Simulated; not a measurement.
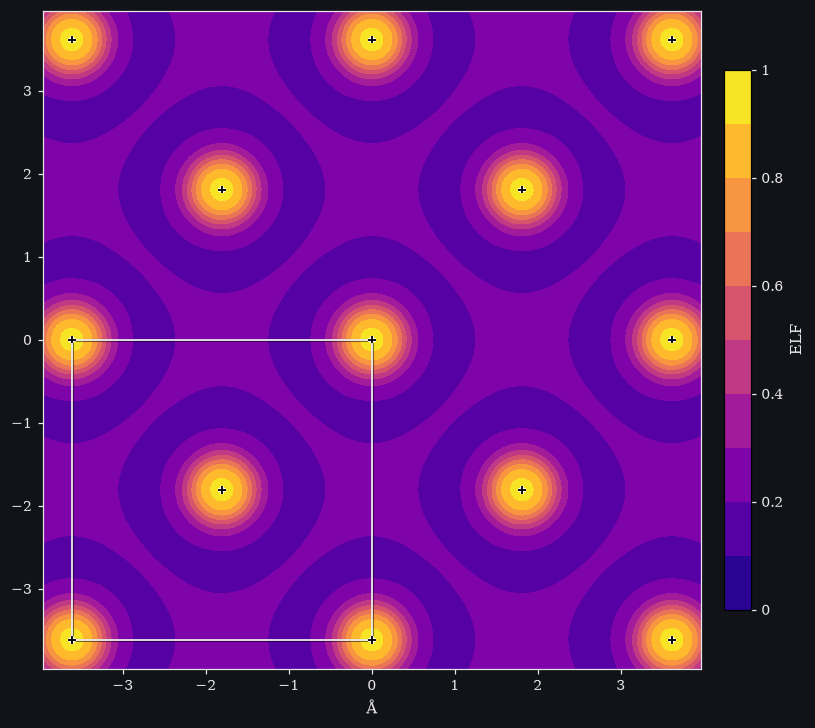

The electron localisation function on a plane through atoms (crosses mark nuclei in the plane).

All numbers below come from Kohn-Sham DFT of a periodic cell, r2SCAN, built-in PAW.

Candidates:
A. Cu, a = 3.62 Å, b = 3.62 Å, c = 3.62 Å, α = 90.00°, β = 90.00°, γ = 90.00°. Space group Fm-3m; computed pressure about −5 GPa in this cell.
B. Al, a = 2.81 Å, b = 2.81 Å, c = 4.87 Å, α = 90.00°, β = 90.00°, γ = 120.00°. Space group P6₃/mmc; a structure from a database of computed crystals, not necessarily the ambient phase.
C. NbPd3, a = 3.87 Å, b = 3.87 Å, c = 7.96 Å, α = 90.00°, β = 90.00°, γ = 90.00°. Space group I4/mmm; computed pressure about 6 GPa in this cell.

Q: Which system is this?

A: Candidate A: Cu on the (010) plane of the conventional cell, which holds Cu. Cu–Cu (2.56 Å): the ELF is about 0.20 at the midpoint: no localised pair shows between them.

Wall-clock times: r2SCAN band structure (2 atoms), 1.5 s; r2SCAN single point (2 runs), 1.7 to 25 s each. They ran on 2 threads of Arm Neoverse V1. The times give a sense of scale, and aren't a controlled comparison. The hosts were shared, so the times are rough. The program was a development build.
